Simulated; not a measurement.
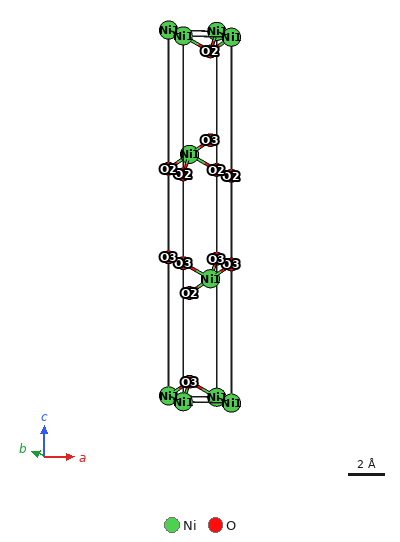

Fig. 1: The structure as given in the input (ball-and-stick view of the cell 3 times as large as that of the calculation, set on its symmetry axes, seen slightly off an axis; atoms are numbered from 1 in the order of the input). An atom can appear more than once, as a periodic image.

# Single-point calculation, with input and output: NiO2

The run: single-point calculation of NiO2 (R-3m, 3 atoms in the cell). Method and program: DFT, PBE, PAW with the program's default frozen-core files, scalar-relativistic, spin-polarised.

The structure derives from a Materials Project entry. It belongs to a series of runs on one base structure; here: collinear moments without spin-orbit coupling, PAW files. Figures and captions count atoms from 1; the log counts them from 0 in places.

## Input
```yaml
crystal:
  lattice:
    - [1.4021288975, 0.8095194964, 6.9742947559]
    - [-1.4021288975, 0.8095194964, 6.9742947559]
    - [0.0, -1.6190389928, 6.9742947559]
  atoms:
    - { symbol: Ni, position: [0.0, 0.0, 0.0], spin: 1.5 }
    - { symbol: O, position: [0.621211, 0.621211, 0.621211] }
    - { symbol: O, position: [0.378789, 0.378789, 0.378789] }
magnetization:
  spin_polarized: true
kpoints:
  mp_grid: { grid: [9, 9, 9] }
scf:
  occupations: { method: fermi_dirac, width: 0.1 }
  lower_state_search: "off"
hamiltonian:
  xc: pbe
  pseudopotentials: { kind: paw }
output:
  forces: true
  stress: true
  eigenvalues: true
```

Machine: 2 threads of Arm Neoverse V2, 24 GiB of memory available, shared host.

Launch command:
```bash
dft run input.yaml --threads 2 --pin off --max-ram 6144MiB --backend cpu --events-out ev --progress --plain --runs-dir out
```

## Output
```
basis.fft_grid_basis auto: the FFT boxes are laid along the combinations [[1, 0, -1], [0, 1, -1], [0, 0, 1]] of the cell's own vectors, 2.804, 2.804 and 7.160 Å long. The dense box has 20×20×48 points. Along the cell's own vectors, as sized, it would have 48×48×48, 5.76 times as many. Of the 12 symmetry operations that the crystal satisfies within crystal.symmetry.tolerance (time reversal apart; of a slab, those that keep its plane) the dense box along the cell's own vectors carries 12, and the one as laid loses 8 of those. basis.fft_grid_basis: typed keeps the cell's own vectors: state it where this run's energies or levels are differenced outside the engine with another run's, or held beside a run that keeps those vectors.
Engine: dft, aarch64-unknown-linux-gnu
Pseudopotentials: kind: paw
Pseudopotential: Ni, paw, valence charge 18, recommended cutoff 420 eV (normal), Ni.paw
Pseudopotential: O, paw, valence charge 6, recommended cutoff 420 eV (normal), O.paw
Functional definition: PBE
  parameter kappa = 0.804
  parameter beta = 0.06672455060314922
  exchange = pbe_x(kappa = kappa, mu = beta*pi^2/3)
  correlation = pbe_c(beta = beta)
Crystal: 3 atoms, lattice volume = 47.497 Å³
Basis set: ecut = 420 eV, 941 PW (Γ), FFT grids on a1−a3, a2−a3, a3, exchange–correlation on 40×40×96 points (8 copies of the dense FFT grid, shifted against one another)
Bands: 20, of which v1, the nominal top of the filled ones, is band 15 counted from 1 (14 counted from 0)
Symmetry: 12 space group operations
Space group: R-3m (ITA 166), of the structure as read, at distance tolerance 3.6e-5 Å
Magnetic group: BNS 166.97 (UNI 1327), of the structure as read, at distance tolerance 3.6e-5 Å
k-points: 85 of 729
Non-local potential: Ni, projectors of the file, l = 0: 3, l = 1: 2, l = 2: 3, l = 3: 1
Non-local potential: O, projectors of the file, l = 0: 2, l = 1: 2, l = 2: 1
PAW form: soft (Blöchl's): semilocal exchange-correlation on the pseudo side does not see the compensation charge
PAW one-centre angular grid: Ni, 590 points (default); XC on 64 Gauss nodes
PAW one-centre angular grid: O, 110 points (default); XC on 64 Gauss nodes
Initial density: superposition of atomic densities (chi_scale 0.1, normalization cell, long waves kept (reshape's long-wave potential 0.55 eV rms))
Starting moments: Σ|m| = 1.5 μB on 1 of 3 sites
Initial wavefunctions: pseudopotential atomic-orbital guess
Functional: x = pbe(κ = 0.804, μ = 0.2195149727645171), c = pbe(β = 0.06672455060314922)
SCF iter   1: F=—  HF=-6975.720561 eV  |F-HF|=—  |Δ(HF+E_count)|=         —  Δρ=2.29e-1 (↑7.67e-2 ↓2.29e-1)  dr2=3.49e1  dr2_m=3.29e0  M=0.089 μB ∫|m|=0.272 μB  β_m=0.30  ethr=3.10e-3  ⟨swp⟩=6.1  Hψ=16832  notcnv=0
preconditioner: auto → none  [insulator: Δε(μ)=0.292 eV  Ē_g=14.828 eV  σ=0.100 eV  W_gap=0.54  n_scr=4 (ndim 8)  ℏωp=25.3 eV  f_vac=0.405  D(μ)=0.99/eV (n_scr^D=4)  ε∞_Penn≈3.9]
SCF iter   2: F=—  HF=-6980.111931 eV  |F-HF|=—  |Δ(HF+E_count)|=    4.39e0  Δρ=2.58e-1 (↑2.58e-1 ↓1.51e-1)  dr2=5.37e1  dr2_m=1.75e0  M=0.094 μB ∫|m|=0.238 μB  β_m=0.30  ethr=3.10e-3  ⟨swp⟩=4.0  Hψ=10154  notcnv=0
SCF iter   3: F=—  HF=-6971.692018 eV  |F-HF|=—  |Δ(HF+E_count)|=    8.42e0  Δρ=6.94e-2 (↑6.94e-2 ↓4.12e-2)  dr2=6.21e-1  dr2_m=9.06e-1  M=0.003 μB ∫|m|=0.298 μB  β_m=0.30  ethr=3.10e-3  ⟨swp⟩=3.7  Hψ=9740  notcnv=0
SCF iter   4: F=—  HF=-6971.801973 eV  |F-HF|=—  |Δ(HF+E_count)|=   1.10e-1  Δρ=5.88e-2 (↑1.73e-2 ↓5.88e-2)  dr2=1.16e0  dr2_m=4.82e-1  M=0.001 μB ∫|m|=0.263 μB  β_m=0.30  ethr=2.07e-3  ⟨swp⟩=2.8  Hψ=7403  notcnv=0
SCF iter   5: F=—  HF=-6971.755003 eV  |F-HF|=—  |Δ(HF+E_count)|=   4.70e-2  Δρ=4.09e-2 (↑4.09e-2 ↓1.36e-2)  dr2=4.00e-1  dr2_m=2.81e-1  M=0.002 μB ∫|m|=0.215 μB  β_m=0.30  ethr=2.07e-3  ⟨swp⟩=2.1  Hψ=5929  notcnv=0
SCF iter   6: F=—  HF=-6971.737565 eV  |F-HF|=—  |Δ(HF+E_count)|=   1.74e-2  Δρ=2.28e-2 (↑1.56e-2 ↓2.28e-2)  dr2=2.65e-2  dr2_m=1.58e-1  M=0.001 μB ∫|m|=0.186 μB  β_m=0.30  ethr=1.33e-3  ⟨swp⟩=2.0  Hψ=4568  notcnv=0
SCF iter   7: F=—  HF=-6971.745128 eV  |F-HF|=—  |Δ(HF+E_count)|=   7.56e-3  Δρ=1.70e-2 (↑1.70e-2 ↓1.24e-2)  dr2=9.24e-3  dr2_m=9.36e-2  M=0.001 μB ∫|m|=0.156 μB  β_m=0.30  ethr=8.84e-5  ⟨swp⟩=2.0  Hψ=4977  notcnv=0
Mixer restart at iter 7: flushing history
spin-set hold released at iteration 7 (site moments contracting): the magnetisation degrees of freedom join the quasi-Newton model from the next iteration; the mixer history was flushed
SCF iter   8: F=—  HF=-6971.752292 eV  |F-HF|=—  |Δ(HF+E_count)|=   7.16e-3  Δρ=1.49e-2 (↑7.97e-3 ↓1.49e-2)  dr2=2.17e-2  dr2_m=5.58e-2  M=0.000 μB ∫|m|=0.133 μB  β_m=0.54  ethr=3.08e-5  ⟨swp⟩=2.2  Hψ=5206  notcnv=0
SCF iter   9: F=—  HF=-6971.795535 eV  |F-HF|=—  |Δ(HF+E_count)|=   4.32e-2  Δρ=2.29e-2 (↑2.29e-2 ↓9.65e-3)  dr2=3.76e-1  dr2_m=2.12e-2  M=0.000 μB ∫|m|=0.094 μB  β_m=0.22  ethr=3.08e-5  ⟨swp⟩=2.8  Hψ=7465  notcnv=0  recentre
SCF iter  10: F=—  HF=-6971.756239 eV  |F-HF|=—  |Δ(HF+E_count)|=   3.93e-2  Δρ=6.24e-3 (↑5.90e-3 ↓6.24e-3)  dr2=5.98e-5  dr2_m=1.60e-2  M=0.000 μB ∫|m|=0.085 μB  β_m=0.61  ethr=3.08e-5  ⟨swp⟩=2.3  Hψ=7657  notcnv=0
SCF iter  11: F=—  HF=-6971.759497 eV  |F-HF|=—  |Δ(HF+E_count)|=   3.26e-3  Δρ=5.63e-4 (↑5.63e-4 ↓4.15e-4)  dr2=2.63e-5  dr2_m=9.22e-5  M=0.000 μB ∫|m|=0.014 μB  β_m=0.73  ethr=1.99e-7  ⟨swp⟩=3.1  Hψ=8037  notcnv=0
SCF iter  12: F=—  HF=-6971.759525 eV  |F-HF|=—  |Δ(HF+E_count)|=   2.75e-5  Δρ=2.13e-4 (↑2.00e-4 ↓2.13e-4)  dr2=3.87e-5  dr2_m=1.71e-6  M=-0.000 μB ∫|m|=0.002 μB  β_m=0.64  ethr=8.77e-8  ⟨swp⟩=2.3  Hψ=6418  notcnv=0
SCF iter  13: F=—  HF=-6971.759516 eV  |F-HF|=—  |Δ(HF+E_count)|=   8.61e-6  Δρ=4.68e-5 (↑3.54e-5 ↓4.68e-5)  dr2=9.71e-7  dr2_m=4.62e-7  M=-0.000 μB ∫|m|=0.001 μB  β_m=0.71  ethr=8.77e-8  ⟨swp⟩=2.5  Hψ=5593  notcnv=0
SCF iter  14: F=—  HF=-6971.759517 eV  |F-HF|=—  |Δ(HF+E_count)|=   3.12e-7  Δρ=1.98e-5 (↑1.98e-5 ↓1.42e-5)  dr2=1.61e-7  dr2_m=7.46e-8  M=-0.000 μB ∫|m|=0.000 μB  β_m=0.78  ethr=3.24e-9  ⟨swp⟩=2.2  Hψ=5138  notcnv=0
iter 15 did not close the SCF: its close was put off for a magnetic moment that had not settled (scf_convergence_deferred on its scf_iter line)
SCF iter  15: F=-6971.759517 eV  HF=-6971.759517 eV  |F-HF|=4.83e-8  |Δ(HF+E_count)|=   4.68e-8  Δρ=7.88e-6 (↑5.46e-6 ↓7.88e-6)  dr2=5.39e-8  dr2_m=7.06e-9  M=-0.000 μB ∫|m|=0.000 μB  β_m=0.75  ethr=3.33e-10  ⟨swp⟩=6.2  Hψ=15906  notcnv=0
iter 16 did not close the SCF: its close was put off for a magnetic moment that had not settled (scf_convergence_deferred on its scf_iter line)
SCF iter  16: F=-6971.759517 eV  HF=-6971.759517 eV  |F-HF|=2.09e-11  |Δ(HF+E_count)|=   5.03e-9  Δρ=1.19e-6 (↑1.19e-6 ↓9.43e-7)  dr2=2.00e-10  dr2_m=4.34e-10  M=-0.000 μB ∫|m|=0.000 μB  β_m=0.87  ethr=1.80e-10  ⟨swp⟩=2.6  Hψ=11689  notcnv=0
SCF iter  17: F=-6971.759517 eV  HF=-6971.759517 eV  |F-HF|=1.29e-10  |Δ(HF+E_count)|=  2.64e-10  Δρ=4.12e-7 (↑4.10e-7 ↓4.12e-7)  dr2=1.25e-10  dr2_m=2.96e-11  M=-0.000 μB ∫|m|=0.000 μB  ethr=1.00e-12  ⟨swp⟩=1.5  Hψ=9253  notcnv=0
WARN: the starting moments were not kept: the SCF closed with an absolute magnetisation of 3.3e-6 μB, where they sum to 1.5 μB in size (1 site). That is at most 0.1 of that sum. Measured as dr2_m measures the in/out step, that magnetisation stands 7.0e-12 eV from none, at or under the dr2_threshold of 1.0e-7 eV: it is no larger than a step whose dr2_m would equal this threshold. The system may hold no moment; this SCF shows only that its start led to no more than that. To try another start: raise the starting moments (crystal.atoms[].spin, magnetization.per_species, magnetization.initial_magnetization, or on a non-collinear deck that types none of these the spinor_matrix: blocks that start its atoms; where the total moment is fixed, keep their sum and leave initial_magnetization as it is; typed ones take the place of any that the run laid by itself, positive ones on a crystal's lanthanoids without a Hubbard term where scf.initial_density.shell_occupations: [] is typed) or, if the notice of its spin-set hold's release reads "site moments contracting" or "site moments show no strong build", lengthen the hold (scf.mixing.spin_hold: { on: { confirm: 4 } }). Each may lead to a state that holds a moment. A second SCF, from the converged charge density, with the starting moments and any scf.initial_density.shell_occupations laid on it anew, would have followed, and was not run: the deck does not ask for one (magnetization.retry_lost_moments is false, the default). To let it run, set magnetization.retry_lost_moments: true and run the deck again, where that key's refused combinations let it; where memory then withholds it, that run's warning says so.
SCF 1 converged in 17 iterations: F = -6971.759517 eV  dr2 = 1.25e-10
  greatest PAW one-centre occupation: 1.000 electrons in one spin orbital (limit 2), on the Ni atom at site 0 (counted from 0), in its partial waves of l = 0
```

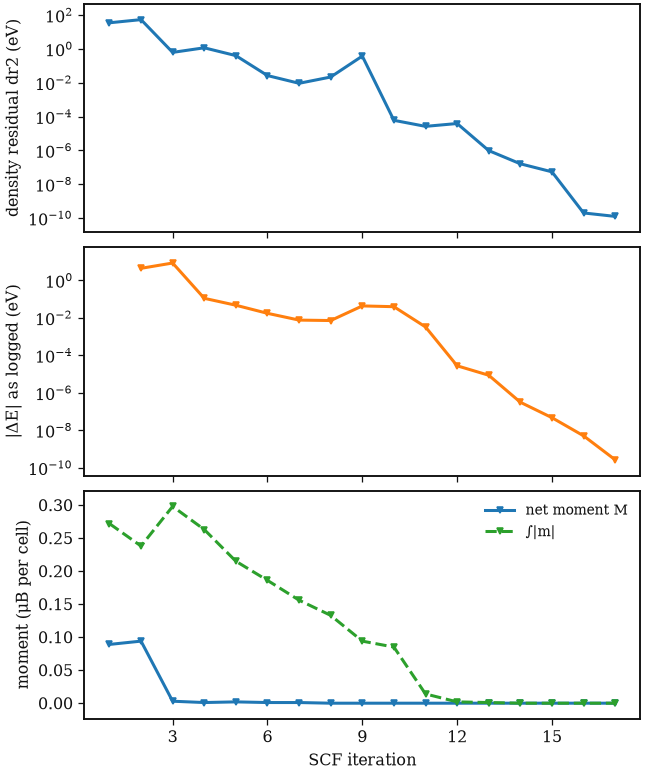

Fig. 2: Convergence of the self-consistent field: density residual dr2, size of the energy change and magnetic moment against the SCF iteration. The residual falls unevenly and jumps up by a factor of two or more 2 times on the way down. The net moment stays at 0.0 μB per cell, and ∫|m| falls to zero.

```
SCF converged after 17 iterations
Magnetization: -0.0000 μB (15.0000 up, 15.0000 down)
Absolute magnetization: 0.0000 μB (∫|ρ↑−ρ↓|, with the PAW one-centre terms)
Spin contamination: 0.0000 ħ² per cell (⟨S²⟩ above its minimum at these occupations)
Per-site moments (μB) at R_I (Å): [(3.469125732831738e-7, 0.7745569663953489), (1.5550221621262494e-7, 0.7745569663953493), (1.5550221618924177e-7, 0.7745569663953489)]
Free energy (F): -6971.759517 eV
Harris-Foulkes:  -6971.759517 eV  (|F-HF|=1.29e-10)
Internal energy: -6971.758833 eV  (E = F + TS)
E sigma→0 (E₀):  -6971.759175 eV
Entropy (-TS):   -0.000684 eV (-0.228 meV/atom)
Fermi energy:    2.583752 eV
--- Per-component energies (eV) ---
  E_band       = -658.409739
  E_kinetic    = 623.190047
  E_local      = -9968.121825  (includes V_loc(G=0)·N_el)
  E_nonlocal   = 722.024261
  E_hartree    = 4417.808259
  E_xc         = -230.894303
  E_vxc        = -295.698257  (∫ρ·V_xc dr)
  E_paw        = -1934.101925  (= ΣΔE_a)
  E_vpaw       = -575.426121  (= ΣTr[D̂ρ^β])
  E_aug_tail   = 0.004772  (compensation charges beyond the density's cutoff)
  E_ewald      = -601.668119
  E_smearing   = -0.000684  (= −TS)
  E_closure    = -0.000000  (closes the sum)
  Σ components = -6971.759517   (vs F -6971.759517, Δ=0.00e0)
--- Forces (eV/Å), atoms counted from 1 ---
  atom   1  Ni     0.00000000     0.00000000     0.00000000
  atom   2  O      0.00000000     0.00000000     0.02919398
  atom   3  O      0.00000000    -0.00000000    -0.02919398
  max |Σ_I F_I| component: 1.31e-31 eV/Å
--- Stress (GPa, compression-positive) ---
        1.398055       0.000000       0.000000
        0.000000       1.398055      -0.000000
        0.000000      -0.000000      -0.214656
  P = ⅓ Tr σ = 0.8605 GPa (8.605 kbar)
--- Band table (eV; the first three rows and the last of 170) ---
  k-point 0 ↑: bands = ["-102.1022", "-62.5300", "-62.5300", "-62.2659", "-17.3958", "-15.1374", "-3.3093", "-3.3093", "-3.3053", "-0.0108", "-0.0108", "0.7372", "1.0369", "1.0369", "1.8064", "4.3335", "4.3335", "8.8218", "12.3302", "12.4484"]
  k-point 1 ↑: bands = ["-102.1017", "-62.5357", "-62.5314", "-62.2651", "-17.2382", "-15.1416", "-3.4057", "-3.2107", "-3.1396", "-0.5093", "-0.3120", "0.7982", "1.0128", "1.2344", "1.8976", "3.9452", "4.2473", "9.2399", "12.6380", "12.9610"]
  k-point 2 ↑: bands = ["-102.1004", "-62.5503", "-62.5349", "-62.2630", "-16.8082", "-15.1631", "-3.5525", "-2.9633", "-2.7384", "-1.6404", "-0.7434", "0.6487", "1.3242", "1.3288", "1.7740", "3.3064", "4.1259", "10.2857", "13.4589", "14.0534"]
  k-point 84 ↓: bands = ["-102.1017", "-62.5357", "-62.5314", "-62.2651", "-17.2379", "-15.1422", "-3.4073", "-3.2106", "-3.1273", "-0.5090", "-0.3120", "0.7941", "0.9701", "1.2346", "1.9159", "3.9417", "4.2474", "9.8488", "10.9860", "14.0037"]
```

## Key numbers

- outcome: converged
- space group (tolerance 0.01 Å): R-3m (166)
- electrons treated: 30
- free energy: −6971.7595 eV
- Fermi energy: 2.584 eV
- net moment of the cell: 0.00 μB
- integrated absolute moment: 0.00 μB
- pressure: 0.86 GPa
- largest force (length of the vector): 0.029 eV/Å
- wall time: 7.3 s (CPU time 14 s)
- peak memory: 0.39 GiB

## Notes

The program warns: some starting moments were not kept.
